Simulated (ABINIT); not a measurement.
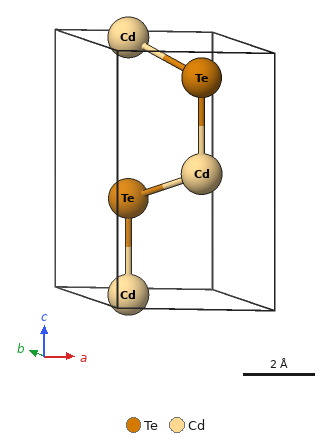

The structure (ball-and-stick view of the cell of the calculation, seen slightly off an axis).

**CdTe: berry calculation**

The run: berry calculation of CdTe (P6₃mc, 4 atoms in the cell). Method and program: Kohn-Sham DFT of a periodic cell, PW91, unnamed-code PAW PBE default generated set, frozen core, no spin polarisation (ABINIT 10.8.3).

The structure derives from a Materials Project entry. The geometry was changed: volume scaled by 0.92.

Output:
```
.Version 10.8.3 of ABINIT
 Symmetries : space group P6_3 m c (#186); Bravais hP (primitive hexag.)
================================================================================
 Values of the parameters that define the memory need of the present run
     intxc =       0    ionmov =       0      iscf =      17    lmnmax =      32
     lnmax =       8     mgfft =      40  mpssoang =       4    mqgrid =    3722
     natom =       4  nloc_mem =       2    nspden =       1   nspinor =       1
    nsppol =       1      nsym =      12    n1xccc =       1    ntypat =       2
    occopt =       1   xclevel =       2
       mpw =        1182          nfft =       23040          nkpt =         144
 PAW method is used; the additional fine FFT grid is defined by:
   mgfftf=        80    nfftf =    184320
================================================================================
================================================================================

--------------------------------------------------------------------------------
------------- Echo of variables that govern the present computation ------------
--------------------------------------------------------------------------------
 -outvars: echo values of preprocessed input variables --------
            acell      1.8897261259E+00  1.8897261259E+00  1.8897261259E+00 Bohr
              amu      1.27600000E+02  1.12411000E+02
         berryopt          -1
          chkprim           0
      chksymtnons           0
           diemac      6.00000000E+00
             ecut      9.10000000E+00 Hartree
                       outvar_i_n : Printing only first  50 k-points.
              ixc     -109134
                       outvar_i_n : Printing only first  50 k-points.
           kptopt           3
         kptrlatt        6    0    0      0    6    0      0    0    4
          kptrlen      5.10936273E+01
            natom           4
            nband          36
            ngfft          24      24      40
          ngfftdg          48      48      80
             nkpt         144
            nstep          80
             nsym          12
           ntypat           2
        pawecutdg      3.50000000E+01 Hartree
         pawxcdev           0
           prtden           0
        prtebands           0
           prteig           0
            prtwf           0
            rprim      4.5062638631E+00  0.0000000000E+00  0.0000000000E+00
                      -2.2531319315E+00  3.9025389815E+00  0.0000000000E+00
                       0.0000000000E+00  0.0000000000E+00  7.3940405904E+00
          spgroup         186
           tolsym      1.00000000E-06
           tolvrs      1.00000000E-11
            typat      1  1  2  2
           useylm           1
                       outvars : Printing only first  50 k-points.
           xangst      2.2531319316E+00  1.3008463272E+00  6.4670899452E+00
                       3.3333633229E-11  2.6016926543E+00  2.7700696500E+00
                       2.2531319316E+00  1.3008463272E+00  3.6997158666E+00
                       3.3333633229E-11  2.6016926543E+00  2.6955714376E-03
            xcart      4.2578022762E+00  2.4582432902E+00  1.2221028828E+01
                       6.2991437585E-11  4.9164865805E+00  5.2346729881E+00
                       4.2578022762E+00  2.4582432902E+00  6.9914497316E+00
                       6.2991437585E-11  4.9164865805E+00  5.0938917700E-03
             xred      6.6666666667E-01  3.3333333333E-01  8.7463544000E-01
                       3.3333333333E-01  6.6666666667E-01  3.7463544000E-01
                       6.6666666667E-01  3.3333333333E-01  5.0036456000E-01
                       3.3333333333E-01  6.6666666667E-01  3.6456000000E-04
            znucl       52.00000   48.00000

================================================================================

 chkinp: Checking input parameters for consistency.

================================================================================
== DATASET  1 ==================================================================

--- !DatasetInfo
iteration_state: {dtset: 1, }
dimensions: {natom: 4, nkpt: 144, mband: 36, nsppol: 1, nspinor: 1, nspden: 1, mpw: 1182, }
cutoff_energies: {ecut:   9.1, pawecutdg:  35.0, }
electrons: {nelect:   7.20000000E+01, charge:   0.00000000E+00, occopt:   1.00000000E+00, tsmear:   1.00000000E-02, }
meta: {optdriver: 0, ionmov: 0, optcell: 0, iscf: 17, paral_kgb: 0, }
...

 Real(R)+Recip(G) space primitive vectors, cartesian coordinates (Bohr,Bohr^-1):
 R(1)=  8.5156046  0.0000000  0.0000000  G(1)=  0.1174315  0.0677991  0.0000000
 R(2)= -4.2578023  7.3747299  0.0000000  G(2)=  0.0000000  0.1355982  0.0000000
 R(3)=  0.0000000  0.0000000 13.9727117  G(3)=  0.0000000  0.0000000  0.0715681
 Unit cell volume ucvol=  8.7749025E+02 bohr^3
 Angles (23,13,12)=  9.00000000E+01  9.00000000E+01  1.20000000E+02 degrees

 Coarse grid specifications (used for wave-functions):

 getcut: wavevector=  0.0000  0.0000  0.0000  ngfft=  24  24  40
         ecut(hartree)=      9.100   => boxcut(ratio)=   2.07544

 Fine grid specifications (used for densities):

 getcut: wavevector=  0.0000  0.0000  0.0000  ngfft=  48  48  80
         ecut(hartree)=     35.000   => boxcut(ratio)=   2.11654

--- Pseudopotential description ------------------------------------------------
- pspini: atom type   1  psp file is ./Te.GGA_PBE-dft.xml
 Pseudopotential format is: paw10
 basis_size (lnmax)=  8 (lmn_size= 32), orbitals=   0   0   1   1   2   2   3   3
 Spheres core radius: rc_sph= 2.63805767
 Shapefunction is NUMERIC type: directly read from atomic data file
 Radius for shape functions =  2.63805767
 Compensation charge density is not taken into account in XC energy/potential

- pspini: atom type   2  psp file is ./Cd.GGA_PBE-dft.xml
 Pseudopotential format is: paw10
 basis_size (lnmax)=  8 (lmn_size= 26), orbitals=   0   0   0   1   1   2   2   3
 Spheres core radius: rc_sph= 2.63805767
 Shapefunction is NUMERIC type: directly read from atomic data file
 Radius for shape functions =  2.63805767
 Compensation charge density is not taken into account in XC energy/potential

   1.75495172E+04                                ecore*ucvol(ha*bohr**3)
--------------------------------------------------------------------------------

  initberry: for direction 1, nkstr =   6, nstr =     24
  initberry: for direction 2, nkstr =   6, nstr =     24
  initberry: for direction 3, nkstr =   4, nstr =     36

================================================================================

--- !BeginCycle
iteration_state: {dtset: 1, }
solver: {iscf: 17, nstep: 80, nline: 4, wfoptalg: 10, }
tolerances: {tolvrs: 1.00E-11, }
...

     iter   Etot(hartree)      deltaE(h)  residm     nres2
 ETOT  1  -528.19728805497    -5.282E+02 4.203E+00 4.116E+01
 ETOT  2  -531.45010482803    -3.253E+00 1.472E-01 3.888E+01
 ETOT  3  -531.35099653429     9.911E-02 1.878E-02 6.684E+00
 ETOT  4  -531.33220806534     1.879E-02 1.345E-03 5.903E-02
 ETOT  5  -531.33226251387    -5.445E-05 3.336E-04 5.026E-03
 ETOT  6  -531.33236969978    -1.072E-04 3.085E-05 8.141E-04
 ETOT  7  -531.33238212658    -1.243E-05 2.665E-05 1.130E-03
 ETOT  8  -531.33239083220    -8.706E-06 2.944E-06 6.138E-05
 ETOT  9  -531.33239124546    -4.133E-07 2.375E-06 5.798E-06
 ETOT 10  -531.33239142886    -1.834E-07 2.648E-07 1.416E-07
 ETOT 11  -531.33239143773    -8.868E-09 2.103E-07 1.302E-08
 ETOT 12  -531.33239144060    -2.871E-09 2.414E-08 7.249E-10
 ETOT 13  -531.33239144135    -7.497E-10 1.878E-08 3.591E-11
 ETOT 14  -531.33239144157    -2.196E-10 2.188E-09 9.697E-12

 At SCF step   14       nres2   =  9.70E-12 < tolvrs=  1.00E-11 =>converged.

 Computing the polarization (Berry phase) for reciprocal vector:
  0.16667  0.00000  0.00000 (in reduced coordinates)
  0.01957  0.01130  0.00000 (in cartesian coordinates - atomic units)
 Number of strings:    24
 Number of k points in string:    6

 Summary of the results
 Electronic Berry phase    -1.605453900E-06
            Ionic phase     7.105427358E-15
            Total phase    -1.605453893E-06
    Remapping in [-1,1]    -1.605453893E-06

           Polarization    -1.349278668E-08 (a.u. of charge)/bohr^2
           Polarization    -7.719866369E-07 C/m^2

 Computing the polarization (Berry phase) for reciprocal vector:
  0.00000  0.16667  0.00000 (in reduced coordinates)
  0.00000  0.02260  0.00000 (in cartesian coordinates - atomic units)
 Number of strings:    24
 Number of k points in string:    6

 Summary of the results
 Electronic Berry phase     1.158349606E-06
            Ionic phase     5.329070518E-15
            Total phase     1.158349612E-06
    Remapping in [-1,1]     1.158349612E-06

           Polarization     9.735168530E-09 (a.u. of charge)/bohr^2
           Polarization     5.569953924E-07 C/m^2

 Computing the polarization (Berry phase) for reciprocal vector:
  0.00000  0.00000  0.25000 (in reduced coordinates)
  0.00000  0.00000  0.01789 (in cartesian coordinates - atomic units)
 Number of strings:    36
 Number of k points in string:    4

 Summary of the results
 Electronic Berry phase     4.942842621E-01
            Ionic phase     2.916480000E-03
            Total phase     4.972007421E-01
    Remapping in [-1,1]     4.972007421E-01

           Polarization     7.917173559E-03 (a.u. of charge)/bohr^2
           Polarization     4.529792350E-01 C/m^2

 Polarization in cartesian coordinates (a.u.):
 (the sum of the electronic and ionic Berry phase has been folded into [-1, 1])
     Electronic berry phase:       -0.212007303E-07   0.973516849E-08   0.787073300E-02
     ...includes PAW on-site term:  0.000000000E+00   0.234187341E-21   0.312478161E-06
     Ionic:                         0.430966394E-16   0.447873415E-16   0.464405549E-04
     Total:                        -0.212007302E-07   0.973516853E-08   0.791717356E-02

 Polarization in cartesian coordinates (C/m^2):
 (the sum of the electronic and ionic Berry phase has been folded into [-1, 1])
     Electronic berry phase:       -0.121299483E-05   0.556995390E-06   0.450322150E+00
     ...includes PAW on-site term:  0.000000000E+00   0.133989740E-19   0.178783649E-04
     Ionic:                         0.246576415E-14   0.256249728E-14   0.265708549E-02
     Total:                        -0.121299483E-05   0.556995392E-06   0.452979235E+00

 Cartesian components of stress tensor (hartree/bohr^3)
  sigma(1 1)=  1.55646036E-03  sigma(3 2)=  0.00000000E+00
  sigma(2 2)=  1.55646036E-03  sigma(3 1)=  0.00000000E+00
  sigma(3 3)=  1.55680325E-03  sigma(2 1)= -3.11956369E-13

--- !ResultsGS
iteration_state: {dtset: 1, }
comment   : Summary of ground state results
lattice_vectors:
- [  8.5156046,   0.0000000,   0.0000000, ]
- [ -4.2578023,   7.3747299,   0.0000000, ]
- [  0.0000000,   0.0000000,  13.9727117, ]
lattice_lengths: [   8.51560,    8.51560,   13.97271, ]
lattice_angles: [ 90.000,  90.000, 120.000, ] # degrees, (23, 13, 12)
lattice_volume:   8.7749025E+02
convergence: {deltae: -2.196E-10, res2:  9.697E-12, residm:  2.188E-09, diffor: null, }
etotal    :  -5.31332391E+02
entropy   :   0.00000000E+00
fermie    :   1.88362247E-02
cartesian_stress_tensor: # hartree/bohr^3
- [  1.55646036E-03,  -3.11956369E-13,   0.00000000E+00, ]
- [ -3.11956369E-13,   1.55646036E-03,   0.00000000E+00, ]
- [  0.00000000E+00,   0.00000000E+00,   1.55680325E-03, ]
pressure_GPa:  -4.5796E+01
xred      :
- [  6.6667E-01,   3.3333E-01,   8.7464E-01, Te]
- [  3.3333E-01,   6.6667E-01,   3.7464E-01, Te]
- [  6.6667E-01,   3.3333E-01,   5.0036E-01, Cd]
- [  3.3333E-01,   6.6667E-01,   3.6456E-04, Cd]
cartesian_forces: # hartree/bohr
- [  1.26480520E-28,   9.49306307E-28,  -1.43310865E-04, ]
- [  1.26480520E-28,  -2.19070686E-28,  -1.43310865E-04, ]
- [ -3.79441559E-28,  -5.11164935E-28,   1.43310865E-04, ]
- [  1.26480520E-28,  -2.19070686E-28,   1.43310865E-04, ]
force_length_stats: {min:   1.43310865E-04, max:   1.43310865E-04, mean:   1.43310865E-04, }
...

 Integrated electronic density in atomic spheres:
 ------------------------------------------------
 Atom  Sphere_radius  Integrated_density
    1        2.63806         14.21960106
    2        2.63806         14.21960106
    3        2.63806         18.79302439
    4        2.63806         18.79302439

================================================================================

 ----iterations are completed or convergence reached----

 Mean square residual over all n,k,spin=   44.007E-14; max=  21.880E-10
 reduced coordinates (array xred) for    4 atoms
       0.666666666667      0.333333333333      0.874635440000
       0.333333333333      0.666666666667      0.374635440000
       0.666666666667      0.333333333333      0.500364560000
       0.333333333333      0.666666666667      0.000364560000
 rms dE/dt=  1.1562E-03; max dE/dt=  2.0279E-03; dE/dt below (all hartree)
    1       0.000000000000     -0.000000000000      0.002027876863
    2       0.000000000000      0.000000000000      0.002027876863
    3       0.000000000000      0.000000000000     -0.001977005923
    4       0.000000000000      0.000000000000     -0.001977005923

 cartesian coordinates (angstrom) at end:
    1      2.25313193156667     1.30084632716667     6.46708994516236
    2      0.00000000003333     2.60169265433333     2.77006964996236
    3      2.25313193156667     1.30084632716667     3.69971586663764
    4      0.00000000003333     2.60169265433333     0.00269557143764

 cartesian forces (hartree/bohr) at end:
    1      0.00000000000000     0.00000000000000    -0.00014331086468
    2      0.00000000000000    -0.00000000000000    -0.00014331086468
    3     -0.00000000000000    -0.00000000000000     0.00014331086468
    4      0.00000000000000    -0.00000000000000     0.00014331086468
 frms,max,avg= 8.2740566E-05 1.4331086E-04   0.000E+00  0.000E+00 -1.820E-06 h/b

 cartesian forces (eV/Angstrom) at end:
    1      0.00000000000000     0.00000000000000    -0.00736934095850
    2      0.00000000000000    -0.00000000000000    -0.00736934095850
    3     -0.00000000000000    -0.00000000000000     0.00736934095850
    4      0.00000000000000    -0.00000000000000     0.00736934095850
 frms,max,avg= 4.2546910E-03 7.3693410E-03   0.000E+00  0.000E+00 -9.361E-05 e/A
 length scales=  1.889726125908  1.889726125908  1.889726125908 bohr
              =  1.000000000000  1.000000000000  1.000000000000 angstroms
 Fermi (or HOMO) energy (hartree) =   0.01884   Average Vxc (hartree)=  -0.32377
 Eigenvalues (hartree) for nkpt= 144  k points:
 kpt#   1, nband= 36, wtk=  0.00694, kpt=  0.0000  0.0000  0.0000 (reduced coord)
  -3.76840   -3.76824   -2.33165   -2.33165   -2.33145   -2.33141   -2.33110   -2.33110
  -1.32404   -1.32404   -1.32399   -1.32386   -1.32386   -1.32380   -1.32283   -1.32283
  -1.32259   -1.32259   -0.40407   -0.38885   -0.30014   -0.29976   -0.29976   -0.29654
  -0.29654   -0.28980   -0.28980   -0.28933   -0.28933   -0.27448   -0.15364   -0.01263
  -0.01263    0.01583    0.01884    0.01884
 prteigrs : prtvol=0 or 1, do not print more k-points.

--- !EnergyTerms
iteration_state     : {dtset: 1, }
comment             : Components of total free energy in Hartree
kinetic             :  5.19096779525218E+01
hartree             :  1.97801787929214E+02
xc                  : -2.25407486163750E+01
Ewald energy        : -2.91496037425892E+02
psp_core            :  1.99996719697640E+01
local_psp           : -4.11433147814661E+02
PAW spherical_terms : -7.55735951823764E+01
total_energy        : -5.31332391187805E+02
total_energy_eV     : -1.44582909216120E+04
...

--- !EnergyTermsDC
iteration_state     : {dtset: 1, }
comment             : '"Double-counting" decomposition of free energy'
band_energy         : -7.76984349668596E+01
Ewald energy        : -2.91496037425892E+02
psp_core            :  1.99996719697640E+01
xc_dc               : -1.95915654755173E+02
PAW spherical_terms :  1.37780637365923E+01
total_energy_dc     : -5.31332391441569E+02
total_energy_dc_eV  : -1.44582909285173E+04
...

--- !EnergyTermsWithPAWCore
iteration_state     : {dtset: 1, }
comment             : 'Components of total free energy, including PAW core contributions'
Total energy        : -2.40123954295433E+04
Total energy DC     : -2.40123954297971E+04
Total energy (eV)   : -6.53410566724532E+05
Total energy DC (eV): -6.53410566731437E+05
...

 Cartesian components of stress tensor (hartree/bohr^3)
  sigma(1 1)=  1.55646036E-03  sigma(3 2)=  0.00000000E+00
  sigma(2 2)=  1.55646036E-03  sigma(3 1)=  0.00000000E+00
  sigma(3 3)=  1.55680325E-03  sigma(2 1)= -3.11956369E-13

-Cartesian components of stress tensor (GPa)         [Pressure= -4.5796E+01 GPa]
- sigma(1 1)=  4.57926449E+01  sigma(3 2)=  0.00000000E+00
- sigma(2 2)=  4.57926449E+01  sigma(3 1)=  0.00000000E+00
- sigma(3 3)=  4.58027330E+01  sigma(2 1)= -9.17807323E-09

== END DATASET(S) ==============================================================
================================================================================

 -outvars: echo values of variables after computation  --------
            acell      1.8897261259E+00  1.8897261259E+00  1.8897261259E+00 Bohr
           etotal     -5.3133239144E+02
            fcart      1.2648051969E-28  9.4930630720E-28 -1.4331086468E-04
                       1.2648051969E-28 -2.1907068628E-28 -1.4331086468E-04
                      -3.7944155907E-28 -5.1116493464E-28  1.4331086468E-04
                       1.2648051969E-28 -2.1907068628E-28  1.4331086468E-04
            rprim      4.5062638631E+00  0.0000000000E+00  0.0000000000E+00
                      -2.2531319315E+00  3.9025389815E+00  0.0000000000E+00
                       0.0000000000E+00  0.0000000000E+00  7.3940405904E+00
           strten      1.5564603634E-03  1.5564603646E-03  1.5568032533E-03
                       0.0000000000E+00  0.0000000000E+00 -3.1195636853E-13
           xangst      2.2531319316E+00  1.3008463272E+00  6.4670899452E+00
                       3.3333633229E-11  2.6016926543E+00  2.7700696500E+00
                       2.2531319316E+00  1.3008463272E+00  3.6997158666E+00
                       3.3333633229E-11  2.6016926543E+00  2.6955714376E-03
             xred      6.6666666667E-01  3.3333333333E-01  8.7463544000E-01
                       3.3333333333E-01  6.6666666667E-01  3.7463544000E-01
                       6.6666666667E-01  3.3333333333E-01  5.0036456000E-01
                       3.3333333333E-01  6.6666666667E-01  3.6456000000E-04
 Calculation completed.
```

This output came from the following input.

The input:
```
# Pseudopotentials
pp_dirpath "./"
pseudos "Te.GGA_PBE-dft.xml, Cd.GGA_PBE-dft.xml"

# Structure
acell 3*1.0 Angstrom
rprim
     4.5062638631     0.0000000000     0.0000000000
    -2.2531319315     3.9025389815     0.0000000000
     0.0000000000     0.0000000000     7.3940405904
ntypat 2
znucl 52 48
natom 4
typat 1 1 2 2
chkprim 0
chksymtnons 0
tolsym 1.0e-6
xred
            2/3            1/3   0.8746354400
            1/3            2/3   0.3746354400
            2/3            1/3   0.5003645600
            1/3            2/3   0.0003645600

# Plane-wave basis
ecut 9.1
pawecutdg 35.0
pawxcdev 0

# k points
kptopt 3
ngkpt 6 6 4
nshiftk 1
shiftk 0.0 0.0 0.0
istwfk *1

# Exchange and correlation
ixc -109134

# Bands and occupations
nband 36
occopt 1

# SCF cycle
nstep 80
diemac 6.0
tolvrs 1.0e-11

# Output
iomode 3
prteig 0
prtebands 0
prtwf 0
prtden 0

# Berry phase
berryopt -1
rfdir 1 1 1
```

Command:
```bash
abinit run.abi > log 2>&1
```

Results in brief:

```tsv
quantity	value
outcome	converged
space group (tolerance 0.01 Å)	P6₃mc (186)
electrons treated	72
free energy	−14458.2909 eV
Fermi energy of the self-consistent step	0.513 eV
pressure	−45.80 GPa
largest force (length of the vector)	0.007 eV/Å
hardware	1 thread of Arm Neoverse V2, 24 GiB of memory available, shared host
wall time	6.2 min
peak memory	0.46 GiB
```

Remarks:

Settings noted for this run: k set to [6, 6, 4] (from [5, 5, 3]); dg_ha set to 35.0; ecut_ha set to 9.1 (from 14). The settings depart from the standard set-up of this series, which can bear on the numbers. Points of doubt noted for this run: cutoff too low for stress.
